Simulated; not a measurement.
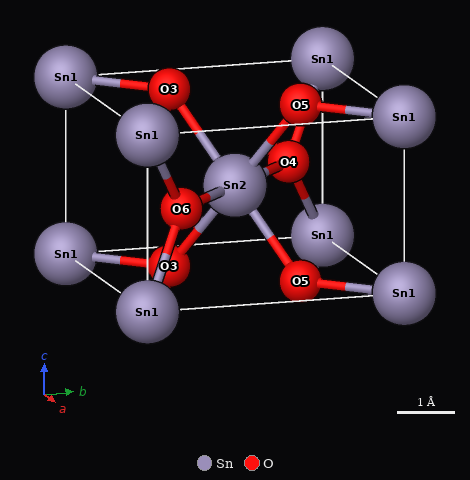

Figure 1. The input geometry (ball-and-stick view of the cell of the calculation, seen slightly off an axis; atoms are numbered from 1 in the order of the input). An atom can appear more than once, as a periodic image. Near neighbours in the periodic cell (some may lie outside the picture): Sn has 6 O at 2.07 Å; O has 3 Sn at 2.07 Å.

## Single-point calculation of SnO$_{2}$

System: SnO$_{2}$ (P4₂/mnm, 6 atoms in the cell).
Method: DFT PBEsol, scalar-relativistic, plane waves, PAW, no spin polarisation.

The structure derives from an entry of the Crystallography Open Database. It belongs to a series of runs on one base structure; here: band edges and mean potential of the bulk. Figures and captions count atoms from 1; the log counts them from 0 in places.

## The input
```yaml
crystal:
  lattice:
    - [4.7689689799, 0.0, 0.0]
    - [0.0, 4.7689689799, 0.0]
    - [0.0, 0.0, 3.2120684289]
  atoms:
    - { symbol: Sn, position: [0.0, 0.0, 0.0] }
    - { symbol: Sn, position: [0.5, 0.5, 0.5] }
    - { symbol: O, position: [0.3062765059, 0.3062765059, 0.0] }
    - { symbol: O, position: [0.1937234941, 0.8062765059, 0.5] }
    - { symbol: O, position: [0.6937234941, 0.6937234941, 0.0] }
    - { symbol: O, position: [0.8062765059, 0.1937234941, 0.5] }
basis:
  ecutwfc: 420
kpoints:
  mp_grid: { grid: [6, 6, 8] }
  band_path: { path: [VBM, CBM], npoints: 2 }
hamiltonian:
  xc: pbesol
scf:
  occupations: { method: gaussian, width: 0.02 }
output:
  forces: true
  stress: true
  eigenvalues: true
  write_density: true
  write_potential: true
  elf: true
  volumetric_format: npy
```

Hardware: 2 threads of Arm Neoverse V1, 24 GiB of memory available, shared host.

Command:
```bash
dft run input.yaml --threads 2 --pin off --max-ram 5120MiB --backend cpu --events-out ev --progress --plain --runs-dir out
```

## What the program printed
```
Engine: dft, aarch64-unknown-linux-gnu
Pseudopotentials: kind: paw
Pseudopotential: Sn, paw, valence charge 14, recommended cutoff 420 eV (normal), Sn.paw
Pseudopotential: O, paw, valence charge 6, recommended cutoff 420 eV (normal), O.paw
Functional definition: PBEsol
  exchange = pbesol_x
  correlation = pbesol_c
Crystal: 6 atoms, lattice volume = 73.052 Å³
Basis set: ecut = 420 eV, 1435 PW (Γ), exchange–correlation on 64×64×48 points (8 copies of the dense FFT grid, shifted against one another)
Bands: 32, of which v1, the nominal top of the filled ones, is band 26 counted from 1 (25 counted from 0)
Symmetry: 16 space group operations
Space group: P42/mnm (ITA 136), of the structure as read, at distance tolerance 4.2e-5 Å
k-points: 50 of 288
Non-local potential: Sn, projectors of the file, l = 0: 2, l = 1: 2, l = 2: 2, l = 3: 2
Non-local potential: O, projectors of the file, l = 0: 2, l = 1: 2, l = 2: 1
PAW form: soft (Blöchl's): semilocal exchange-correlation on the pseudo side does not see the compensation charge
PAW frozen core: Sn, regenerated for the run's functional, and the local potential with it (the file was generated under x = pbe(κ = 0.804, μ = 0.2195149727645171), c = pbe(β = 0.06672455060314922))
PAW frozen core: O, regenerated for the run's functional, and the local potential with it (the file was generated under x = pbe(κ = 0.804, μ = 0.2195149727645171), c = pbe(β = 0.06672455060314922))
PAW one-centre angular grid: Sn, 590 points (default); XC on 64 Gauss nodes
PAW one-centre angular grid: O, 110 points (default); XC on 64 Gauss nodes
Initial density: superposition of atomic densities (neutral atoms: chi_scale 0, normalization atom), corrected by the library's trained network
Initial wavefunctions: pseudopotential atomic-orbital guess
Functional: x = pbesol(κ = 0.804, μ = 0.12345679012345678), c = pbesol(β = 0.046)
SCF iter   1: F=—  HF=-14143.110463 eV  |F-HF|=—  |Δ(HF+E_count)|=         —  Δρ=1.61e-2  dr2=1.51e-1  ethr=1.77e-3  ⟨swp⟩=6.3  Hψ=7105  notcnv=0
preconditioner: auto → Resta (q_TF=auto, 2.578 Å⁻¹)  ε∞=3.6  [insulator: Δε(μ)=0.780 eV  Ē_g=19.368 eV  σ=0.020 eV  W_gap=1.00  n_scr=18 (ndim 8)  ℏωp=31.3 eV  f_vac=0.030  D(μ)=0.00/eV (n_scr^D=0)  ε∞_Penn≈3.6]
SCF iter   2: F=—  HF=-14143.067869 eV  |F-HF|=—  |Δ(HF+E_count)|=   4.26e-2  Δρ=2.54e-3  dr2=2.21e-3  ethr=2.90e-4  ⟨swp⟩=2.1  Hψ=2690  notcnv=0  defer=91
SCF iter   3: F=—  HF=-14143.067680 eV  |F-HF|=—  |Δ(HF+E_count)|=   1.89e-4  Δρ=1.20e-3  dr2=6.34e-4  ethr=4.25e-6  ⟨swp⟩=2.0  Hψ=3018  notcnv=0  defer=91
SCF iter   4: F=—  HF=-14143.067746 eV  |F-HF|=—  |Δ(HF+E_count)|=   6.61e-5  Δρ=4.89e-4  dr2=1.35e-4  ethr=1.22e-6  ⟨swp⟩=1.0  Hψ=1509  notcnv=0  defer=91
SCF iter   5: F=—  HF=-14143.067749 eV  |F-HF|=—  |Δ(HF+E_count)|=   3.53e-6  Δρ=9.14e-5  dr2=6.98e-6  ethr=2.61e-7  ⟨swp⟩=2.9  Hψ=3088  notcnv=0  defer=91
SCF iter   6: F=—  HF=-14143.067707 eV  |F-HF|=—  |Δ(HF+E_count)|=   4.23e-5  Δρ=1.37e-5  dr2=1.09e-7  ethr=1.34e-8  ⟨swp⟩=3.0  Hψ=2809  notcnv=0  defer=91
SCF iter   7: F=-14143.067707 eV  HF=-14143.067707 eV  |F-HF|=4.64e-10  |Δ(HF+E_count)|=   5.01e-8  Δρ=2.10e-6  dr2=3.76e-9  ethr=1.92e-10  ⟨swp⟩=13.5  Hψ=10937  notcnv=0
SCF 1 converged in 7 iterations: F = -14143.067707 eV  dr2 = 3.76e-9
  greatest PAW one-centre occupation: 0.996 electrons in one spin orbital (limit 2), on the Sn atom at site 1 (counted from 0), in its partial waves of l = 2
NSCF: frozen V_eff on 40 k-points
NSCF: frozen V_eff on 34 k-points
NSCF: frozen V_eff on 5 k-points
NSCF: frozen V_eff on 5 k-points
NSCF: frozen V_eff on 5 k-points
NSCF: frozen V_eff on 5 k-points
NSCF: frozen V_eff on 5 k-points
NSCF: frozen V_eff on 5 k-points
NSCF: frozen V_eff on 3 k-points
SCF converged after 7 iterations
Free energy (F): -14143.067707 eV
Harris-Foulkes:  -14143.067707 eV  (|F-HF|=4.64e-10)
Internal energy: -14143.067707 eV  (E = F + TS)
E sigma→0 (E₀):  -14143.067707 eV
Fermi energy:    9.547597 eV
--- Per-component energies (eV) ---
  E_band       = -136.374179
  E_kinetic    = 1079.354240
  E_local      = -2894.847112  (includes V_loc(G=0)·N_el)
  E_nonlocal   = 139.011740
  E_hartree    = 1494.969536
  E_xc         = -1043.556172
  E_vxc        = -561.542949  (∫ρ·V_xc dr)
  E_paw        = -8763.193294  (= ΣΔE_a)
  E_vpaw       = -888.300308  (= ΣTr[D̂ρ^β])
  E_aug_tail   = 0.009918  (compensation charges beyond the density's cutoff)
  E_ewald      = -4155.527394
  E_core_change = 0.710831  (= ΣΔE_core)
  E_smearing   = -0.000000  (= −TS)
  E_closure    = 0.000000  (closes the sum)
  Σ components = -14143.067707   (vs F -14143.067707, Δ=0.00e0)
--- Forces (eV/Å), atoms counted from 1 ---
  atom   1  Sn     0.00000000    -0.00000000    -0.00000000
  atom   2  Sn     0.00000000    -0.00000000    -0.00000000
  atom   3  O     -0.00002020    -0.00002020     0.00000000
  atom   4  O      0.00002020    -0.00002020    -0.00000000
  atom   5  O      0.00002020     0.00002020    -0.00000000
  atom   6  O     -0.00002020     0.00002020     0.00000000
  max |Σ_I F_I| component: 1.73e-18 eV/Å
--- Stress (GPa, compression-positive) ---
        0.012107       0.000000       0.000000
        0.000000       0.012107       0.000000
        0.000000       0.000000       0.006424
  P = ⅓ Tr σ = 0.0102 GPa (0.102 kbar)
--- Band table (eV; the first three rows and the last of 50) ---
  k-point 0: bands = ["-11.9405", "-11.2003", "-10.9504", "-10.9296", "-10.9296", "-10.8520", "-10.8056", "-10.7222", "-10.6947", "-10.6947", "-9.7080", "-7.8789", "-7.8789", "-6.1520", "0.9313", "5.0282", "5.0282", "5.1388", "6.0000", "7.0587", "7.1262", "7.8234", "7.8234", "8.3149", "8.3149", "9.0879", "10.0073", "14.9475", "15.1402", "15.1402", "19.2306", "19.2886"]
  k-point 1: bands = ["-11.8693", "-11.1170", "-11.0684", "-11.0684", "-10.9233", "-10.8644", "-10.7997", "-10.7227", "-10.7142", "-10.7142", "-9.6234", "-7.6473", "-7.6473", "-6.2658", "0.9210", "5.0079", "5.1698", "5.1698", "6.0329", "6.1028", "6.9981", "7.2550", "7.2550", "8.3446", "8.3446", "8.9590", "11.0025", "15.2567", "15.7873", "15.7873", "18.2459", "20.2417"]
  k-point 2: bands = ["-11.6826", "-11.3550", "-11.3550", "-10.9911", "-10.8525", "-10.8511", "-10.7841", "-10.7518", "-10.7518", "-10.7253", "-9.3310", "-7.1331", "-7.1331", "-6.6247", "0.9510", "4.4231", "4.8339", "5.5060", "5.5060", "6.2495", "6.2495", "6.4018", "6.5316", "8.2444", "8.2444", "8.5940", "12.6097", "15.7063", "17.2071", "17.2071", "17.6353", "20.5038"]
  k-point 49: bands = ["-11.6945", "-11.6945", "-11.2436", "-11.2436", "-10.8029", "-10.8029", "-10.7394", "-10.7394", "-10.6984", "-10.6984", "-7.8347", "-7.8347", "-6.5312", "-6.5312", "1.0917", "1.0917", "4.0879", "4.0879", "6.5095", "6.5095", "6.6479", "6.6479", "8.1312", "8.1312", "8.2685", "8.2685", "13.6465", "13.6465", "17.7122", "17.7122", "19.7844", "19.7844"]
```

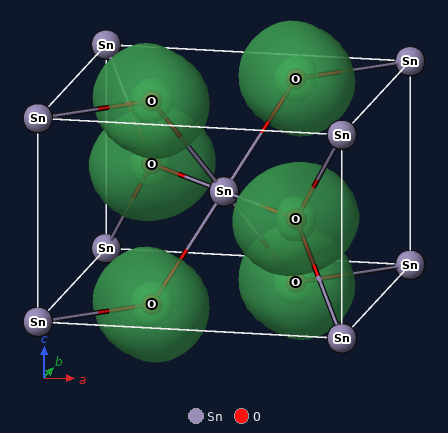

Figure 2. Isosurface of the electron localisation function at 0.65 (green), seen slightly off an axis. Core shells and regions of very low density are left out. Sticks mark near contacts. The outline is the cell set on symmetry axes. Values along some short contacts: Sn–O (2.07 Å): the ELF is about 0.25 at the midpoint. In a PAW calculation such maps are meaningful between the atoms, not at the nuclei.

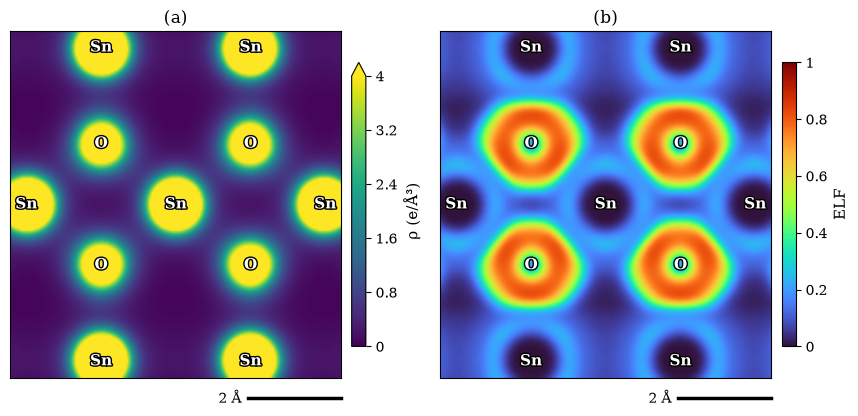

Figure 3. (a) valence charge density (pseudo); (b) ELF on the (110) plane of the conventional cell. The section cuts through Sn and O sites. Sn–O (2.07 Å): ρ at the midpoint is about 0.66 e/Å³; the ELF is about 0.25 at the midpoint. Away from the nuclei the density in this plane falls to 0.05 e/Å³ at its lowest.

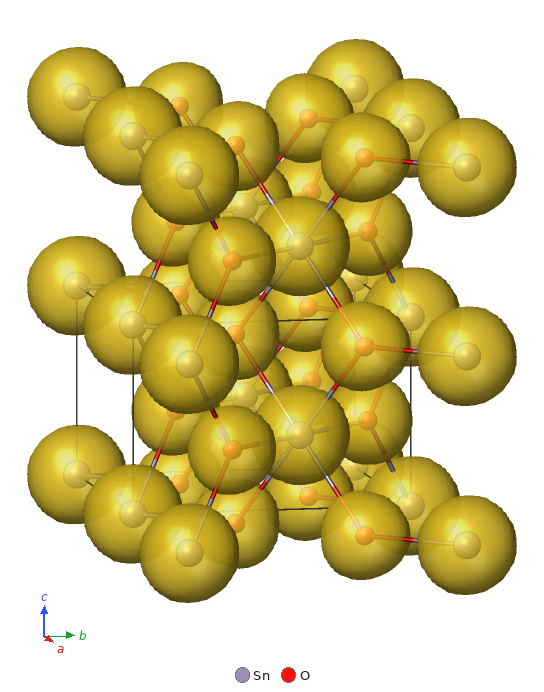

Figure 4. Isosurface of the valence electron density at 1 e/Å³ (yellow), seen slightly off an axis. Sticks mark near contacts. The outline is the cell set on symmetry axes. At this value the density breaks into separate islands; it holds about 70 % of the electrons treated as valence (semicore included). It is pinched off along the Sn–O (2.07 Å) contacts. On the grid the lowest density along these lines, outside the cores, is 0.66 e/Å³ (Sn–O, 2.07 Å).

## Summary

```json
{"quantity": "outcome", "value": "converged"}
{"quantity": "space group (tolerance 0.01 Å)", "value": "P4₂/mnm (136)"}
{"quantity": "electrons treated", "value": "52"}
{"quantity": "free energy", "value": "−14143.0677 eV"}
{"quantity": "Fermi energy", "value": "9.548 eV"}
{"quantity": "gap on the k-point mesh", "value": "0.92 eV"}
{"quantity": "gap on the band path", "value": "0.92 eV"}
{"quantity": "pressure", "value": "0.01 GPa"}
{"quantity": "largest force (length of the vector)", "value": "under 0.001 eV/Å"}
{"quantity": "wall time", "value": "7 s (CPU time 14 s)"}
{"quantity": "peak memory", "value": "0.38 GiB"}
```
